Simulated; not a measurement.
**Geometry relaxation, with input and output: Si (part 2 of 2)**

Si (slab, 4 atoms in the cell); DFT PBE, scalar-relativistic, plane waves, PAW, PAW set soft_1, no spin polarisation; cutoff 420 eV, 9×9×1 k-mesh, Gaussian smearing of 0.05 eV. The structure derives from an entry of the Crystallography Open Database. The input holds or restrains some coordinates.

Geometry of the input (Å; fractional positions):
```
3.8675  0.0000  0.0000
-1.9338  3.3494  0.0000
0.0000  0.0000  17.9473
Si 0.3333  0.6667  0.3900
Si 0.0000  0.0000  0.4340
Si 0.0000  0.0000  0.5660
Si 0.6667  0.3333  0.6100
```

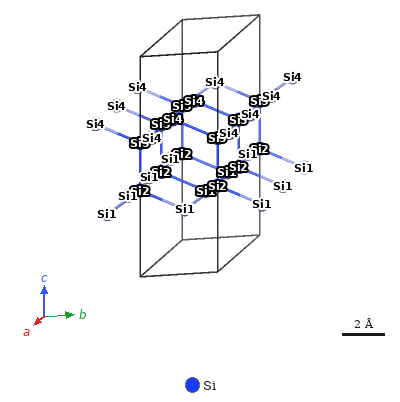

Fig. 1: The geometry at step 1 of the log (ball-and-stick view of the 2 × 1 repeat of the cell, with the vacuum cut short, seen slightly off an axis; neighbours outside the cell are drawn fainter; atoms are numbered from 1 in the order of the input).

The program's output, continued:
```
SCF iter   1: F=—  HF=-2541.164180 eV  |F-HF|=—  |Δ(HF+E_count)|=         —  Δρ=1.87e-3  dr2=6.74e-2  ethr=4.64e-4  p=0.000 e·Å  D=4.45e-6 V/Å  ΔV_dip=-0.00 eV  dr2_dipole=2.80e-2  V_vac-E_F(+/−)=4.84/4.84 eV  ⟨swp⟩=1.1  Hψ=789  notcnv=0
efield: sawtooth ramp at fractional position 0.9800 (handed on by an earlier solve), width 0.0400; the density the first Hamiltonian is built on has a dipole p = 0.000 e·Å; the dipole correction subtracts the counter field D = 4.45e-6 V/Å, which shifts the + side's vacuum level by -0.00 eV against the − side's; the planar-averaged density in the ramp window peaks in size at 4.9e-7 e/Å³
preconditioner: auto → LDOS  [insulator: Δε(μ)=0.331 eV  Ē_g=7.124 eV  σ=0.050 eV  W_gap=0.75  n_scr=8 (ndim 8)  ℏωp=9.7 eV  f_vac=0.536  D(μ)=1.85/eV (n_scr^D=6)  ε∞_Penn≈2.9  β→1.0]
SCF iter   2: F=—  HF=-2541.160367 eV  |F-HF|=—  |Δ(HF+E_count)|=   3.81e-3  Δρ=6.40e-4  dr2=6.38e-3  ethr=4.21e-4  p=0.010 e·Å  D=7.49e-3 V/Å  ΔV_dip=-0.13 eV  dr2_dipole=2.34e-3  V_vac-E_F(+/−)=4.78/4.92 eV  ⟨swp⟩=2.3  Hψ=167  notcnv=0
SCF iter   3: F=—  HF=-2541.159831 eV  |F-HF|=—  |Δ(HF+E_count)|=   5.36e-4  Δρ=1.11e-4  dr2=1.07e-4  ethr=3.99e-5  p=0.007 e·Å  D=5.59e-3 V/Å  ΔV_dip=-0.10 eV  dr2_dipole=6.23e-6  V_vac-E_F(+/−)=4.80/4.90 eV  ⟨swp⟩=2.4  Hψ=206  notcnv=0
SCF iter   4: F=-2541.159814 eV  HF=-2541.159813 eV  |F-HF|=1.22e-6  |Δ(HF+E_count)|=   1.82e-5  Δρ=2.64e-5  dr2=2.59e-6  ethr=4.90e-7  p=0.007 e·Å  D=5.55e-3 V/Å  ΔV_dip=-0.10 eV  dr2_dipole=1.60e-9  V_vac-E_F(+/−)=4.80/4.90 eV  ⟨swp⟩=7.2  Hψ=1008  notcnv=0
SCF 2 converged in 4 iterations: F = -2541.159814 eV  dr2 = 2.59e-6
  greatest PAW one-centre occupation: 0.659 electrons in one spin orbital (limit 2), on the Si atom at site 0 (counted from 0), in its partial waves of l = 0
relax step   2: F+E_penalty+E_count = -2541.15981431 eV  Δ(F+E_penalty+E_count) = -5.550e-2 eV  max|allowed force component| = 4.460e-1 eV/Å  Δτ_max = 0.0544 Å  (4 SCF iters, dr2 threshold 7.84e-5 eV, accepted)
iter 1 solved again at ethr=1.07e-4 eV; its pass at ethr=3.10e-3 eV (dr2=1.72e-2 eV) is discarded
SCF iter   1: F=—  HF=-2541.176423 eV  |F-HF|=—  |Δ(HF+E_count)|=         —  Δρ=1.82e-3  dr2=1.71e-2  ethr=1.07e-4  p=0.007 e·Å  D=5.55e-3 V/Å  ΔV_dip=-0.10 eV  dr2_dipole=7.18e-5  V_vac-E_F(+/−)=4.82/4.92 eV  ⟨swp⟩=1.5  Hψ=839  notcnv=0
efield: sawtooth ramp at fractional position 0.9800 (handed on by an earlier solve), width 0.0400; the density the first Hamiltonian is built on has a dipole p = 0.007 e·Å; the dipole correction subtracts the counter field D = 5.55e-3 V/Å, which shifts the + side's vacuum level by -0.10 eV against the − side's; the planar-averaged density in the ramp window peaks in size at 4.0e-7 e/Å³
preconditioner: auto → LDOS  [metal: Δε(μ)=0.038 eV  Ē_g=7.107 eV  σ=0.050 eV  W_gap=0.37  n_scr=8 (ndim 8)  ℏωp=9.7 eV  f_vac=0.533  D(μ)=1.66/eV (n_scr^D=6)  β→1.0]
SCF iter   2: F=—  HF=-2541.174728 eV  |F-HF|=—  |Δ(HF+E_count)|=   1.70e-3  Δρ=9.13e-4  dr2=8.03e-3  ethr=1.07e-4  p=0.007 e·Å  D=5.29e-3 V/Å  ΔV_dip=-0.09 eV  dr2_dipole=7.12e-4  V_vac-E_F(+/−)=4.84/4.94 eV  ⟨swp⟩=3.8  Hψ=319  notcnv=0
SCF iter   3: F=—  HF=-2541.173250 eV  |F-HF|=—  |Δ(HF+E_count)|=   1.48e-3  Δρ=1.31e-4  dr2=7.13e-5  ethr=5.02e-5  p=0.008 e·Å  D=6.61e-3 V/Å  ΔV_dip=-0.12 eV  dr2_dipole=4.73e-6  V_vac-E_F(+/−)=4.82/4.94 eV  ⟨swp⟩=2.4  Hψ=221  notcnv=0
SCF iter   4: F=-2541.173262 eV  HF=-2541.173267 eV  |F-HF|=5.49e-6  |Δ(HF+E_count)|=   1.69e-5  Δρ=3.08e-5  dr2=6.61e-6  ethr=7.77e-8  p=0.009 e·Å  D=6.68e-3 V/Å  ΔV_dip=-0.12 eV  dr2_dipole=1.61e-6  V_vac-E_F(+/−)=4.82/4.94 eV  ⟨swp⟩=10.7  Hψ=992  notcnv=0
SCF 3 converged in 4 iterations: F = -2541.173262 eV  dr2 = 6.61e-6
  greatest PAW one-centre occupation: 0.658 electrons in one spin orbital (limit 2), on the Si atom at site 0 (counted from 0), in its partial waves of l = 0
relax step   3: F+E_penalty+E_count = -2541.17326173 eV  Δ(F+E_penalty+E_count) = -1.345e-2 eV  max|allowed force component| = 6.288e-2 eV/Å  Δτ_max = 0.0681 Å  (4 SCF iters, dr2 threshold 1.24e-5 eV, accepted)
SCF iter   1: F=—  HF=-2541.173742 eV  |F-HF|=—  |Δ(HF+E_count)|=         —  Δρ=2.16e-4  dr2=9.97e-4  ethr=1.37e-5  p=0.009 e·Å  D=6.68e-3 V/Å  ΔV_dip=-0.12 eV  dr2_dipole=4.25e-4  V_vac-E_F(+/−)=4.81/4.93 eV  ⟨swp⟩=2.8  Hψ=479  notcnv=0
efield: sawtooth ramp at fractional position 0.9800 (handed on by an earlier solve), width 0.0400; the density the first Hamiltonian is built on has a dipole p = 0.009 e·Å; the dipole correction subtracts the counter field D = 6.68e-3 V/Å, which shifts the + side's vacuum level by -0.12 eV against the − side's; the planar-averaged density in the ramp window peaks in size at 4.6e-7 e/Å³
preconditioner: auto → LDOS  [metal: Δε(μ)=0.036 eV  Ē_g=7.113 eV  σ=0.050 eV  W_gap=0.35  n_scr=8 (ndim 8)  ℏωp=9.7 eV  f_vac=0.534  D(μ)=1.69/eV (n_scr^D=6)  β→1.0]
SCF iter   2: F=—  HF=-2541.173701 eV  |F-HF|=—  |Δ(HF+E_count)|=   4.02e-5  Δρ=1.07e-4  dr2=3.02e-4  ethr=6.23e-6  p=0.010 e·Å  D=7.76e-3 V/Å  ΔV_dip=-0.14 eV  dr2_dipole=1.40e-4  V_vac-E_F(+/−)=4.81/4.95 eV  ⟨swp⟩=1.0  Hψ=240  notcnv=0
SCF iter   3: F=—  HF=-2541.173684 eV  |F-HF|=—  |Δ(HF+E_count)|=   1.69e-5  Δρ=1.06e-5  dr2=8.22e-7  ethr=1.88e-6  p=0.009 e·Å  D=7.31e-3 V/Å  ΔV_dip=-0.13 eV  dr2_dipole=2.30e-7  V_vac-E_F(+/−)=4.81/4.94 eV  ⟨swp⟩=1.0  Hψ=144  notcnv=0
SCF iter   4: F=—  HF=-2541.173600 eV  |F-HF|=—  |Δ(HF+E_count)|=   8.41e-5  Δρ=3.05e-6  dr2=3.60e-8  ethr=6.25e-10  p=0.009 e·Å  D=7.32e-3 V/Å  ΔV_dip=-0.13 eV  dr2_dipole=2.60e-10  V_vac-E_F(+/−)=4.81/4.94 eV  ⟨swp⟩=9.1  Hψ=975  notcnv=0
SCF iter   5: F=-2541.173600 eV  HF=-2541.173600 eV  |F-HF|=1.02e-9  |Δ(HF+E_count)|=   2.53e-8  Δρ=8.70e-7  dr2=4.32e-9  ethr=2.25e-10  p=0.009 e·Å  D=7.32e-3 V/Å  ΔV_dip=-0.13 eV  dr2_dipole=8.16e-11  V_vac-E_F(+/−)=4.81/4.94 eV  ⟨swp⟩=2.7  Hψ=564  notcnv=0
SCF 4 converged in 5 iterations: F = -2541.173600 eV  dr2 = 4.32e-9
relax step   4: F+E_penalty+E_count = -2541.17360037 eV  Δ(F+E_penalty+E_count) = -3.386e-4 eV  max|allowed force component| = 1.125e-3 eV/Å  Δτ_max = 0.0062 Å  (5 SCF iters, accepted)
SCF converged after 5 iterations
Free energy (F): -2541.173600 eV
Harris-Foulkes:  -2541.173600 eV  (|F-HF|=1.02e-9)
Internal energy: -2541.171552 eV  (E = F + TS)
E sigma→0 (E₀):  -2541.172576 eV
Entropy (-TS):   -0.002048 eV (-0.512 meV/atom)
Fermi energy:    -1.090675 eV
Dipole field:    D = 0.007311 V/Å  (p = 0.009394 e·Å, saw-weighted, corrected)
Work function:   Φ+ = 4.8108 eV   Φ− = 4.9421 eV
Levels:          The Fermi level and band energies are counted from a zero that moves with the ramp; work functions are not
--- Per-component energies (eV) ---
  E_band       = -90.490242
  E_kinetic    = 156.603114
  E_local      = -2451.254280  (includes V_loc(G=0)·N_el)
  E_nonlocal   = 90.866986
  E_hartree    = 1152.588142
  E_xc         = -222.560268
  E_vxc        = -186.416272  (∫ρ·V_xc dr)
  E_paw        = -2045.323833  (= ΣΔE_a)
  E_vpaw       = -5.465235  (= ΣTr[D̂ρ^β])
  E_aug_tail   = 0.000159  (compensation charges beyond the density's cutoff)
  E_efield     = 0.000034  (sawtooth field / dipole correction)
  E_vefield    = -0.003399  (∫n·V_field dr)
  E_ewald      = 777.908392
  E_smearing   = -0.002048  (= −TS)
  E_closure    = 0.000000  (closes the sum)
  Σ components = -2541.173600   (vs F -2541.173600, Δ=0.00e0)
--- Forces (eV/Å), atoms counted from 1 ---
  atom   1  Si    -0.00000000    -0.00000000     0.61639048
  atom   2  Si     0.00000000     0.00000000    -0.61815841
  atom   3  Si     0.00000000    -0.00000000     0.00064390
  atom   4  Si    -0.00000000     0.00000000     0.00112475
  max |Σ_I F_I| component: 7.22e-7 eV/Å
--- Band table (eV; the first three rows and the last of 12) ---
  k-point 0: bands = ["-12.2344", "-11.0973", "-5.9580", "-2.4923", "-1.9575", "-1.9575", "-1.2364", "-1.2364", "0.1874", "1.2136", "1.6616", "2.1889"]
  k-point 1: bands = ["-12.0928", "-10.9550", "-5.9000", "-2.9810", "-2.5718", "-2.2322", "-2.0283", "-1.4551", "0.3288", "1.5668", "1.9026", "2.5857"]
  k-point 2: bands = ["-11.6746", "-10.5352", "-5.9631", "-4.4333", "-3.8693", "-2.7460", "-1.9145", "-1.9086", "-0.0617", "1.1785", "1.6308", "3.4731"]
  k-point 11: bands = ["-9.4304", "-8.5291", "-8.1426", "-7.7012", "-5.1384", "-4.7261", "-3.2062", "-1.1313", "-1.0871", "2.1031", "2.9185", "2.9529"]
--- Relaxed structure (4 steps of the walk, 4 accepted, 0 SCFs on fresh bases) ---
  F+E_penalty+E_count = -2541.17360037 eV   max|allowed force component| = 1.125e-3 eV/Å
  atoms:
    - { symbol: Si, position: [0.33333333333333337, 0.6666666666666669, 0.3900310929] }
    - { symbol: Si, position: [0.0, 0.0, 0.4340186557] }
    - { symbol: Si, position: [-2.4602489298734816e-18, -6.133441764495388e-34, 0.5731443550366874] }
    - { symbol: Si, position: [0.6666666666666667, 0.33333333333333337, 0.6094122579097937] }
```

Trajectory as extended XYZ (Å, eV, eV/Å), 4 frames, from step=1 to step=4:
```
4
Lattice="3.8675 0.0000 0.0000 -1.9338 3.3494 0.0000 0.0000 0.0000 17.9473" Properties=species:S:1:pos:R:3:forces:R:3 step=1 energy=-2541.10431
Si    0.0000    2.2329    7.0000    0.0000   0.0000   0.5577
Si    0.0000    0.0000    7.7895    0.0000   0.0000  -1.1201
Si    0.0000    0.0000   10.1578    0.0000   0.0000   1.1201
Si    1.9338    1.1165   10.9473    0.0000   0.0000  -0.5576
4
Lattice="3.8675 0.0000 0.0000 -1.9338 3.3494 0.0000 0.0000 0.0000 17.9473" Properties=species:S:1:pos:R:3:forces:R:3 step=2 energy=-2541.15981
Si    0.0000    2.2329    7.0000    0.0000   0.0000   0.5739
Si    0.0000    0.0000    7.7895    0.0000   0.0000  -0.8775
Si    0.0000    0.0000   10.2122    0.0000   0.0000   0.4460
Si    1.9338    1.1165   10.9091    0.0000   0.0000  -0.1431
4
Lattice="3.8675 0.0000 0.0000 -1.9338 3.3494 0.0000 0.0000 0.0000 17.9473" Properties=species:S:1:pos:R:3:forces:R:3 step=3 energy=-2541.17326
Si    0.0000    2.2329    7.0000    0.0000   0.0000   0.6177
Si    0.0000    0.0000    7.7895    0.0000   0.0000  -0.6330
Si    0.0000    0.0000   10.2803    0.0000   0.0000   0.0629
Si    1.9338    1.1165   10.9435    0.0000   0.0000  -0.0467
4
Lattice="3.8675 0.0000 0.0000 -1.9338 3.3494 0.0000 0.0000 0.0000 17.9473" Properties=species:S:1:pos:R:3:forces:R:3 step=4 energy=-2541.17360
Si    0.0000    2.2329    7.0000    0.0000   0.0000   0.6164
Si    0.0000    0.0000    7.7895    0.0000   0.0000  -0.6182
Si    0.0000    0.0000   10.2864    0.0000   0.0000   0.0006
Si    1.9338    1.1165   10.9373    0.0000   0.0000   0.0011
```

Summary:

- outcome: converged under the restraints of the input
- electrons treated: 16
- free energy: −2541.1736 eV
- vacuum level above the Fermi level, top face: 4.81 eV
- vacuum level above the Fermi level, bottom face: 4.94 eV
- Fermi energy: −1.091 eV
- gap on the k-point mesh: 0.04 eV
- final volume: 232.49 Å³
- vacuum level above the Fermi level (upper face): 4.81 eV
- largest force (length of the vector) at the end, held atoms and coordinates included: 0.618 eV/Å
- hardware: 1 thread of Arm Neoverse V2, 24 GiB of memory available, shared host
- wall time: 12 s
- peak memory: 0.35 GiB
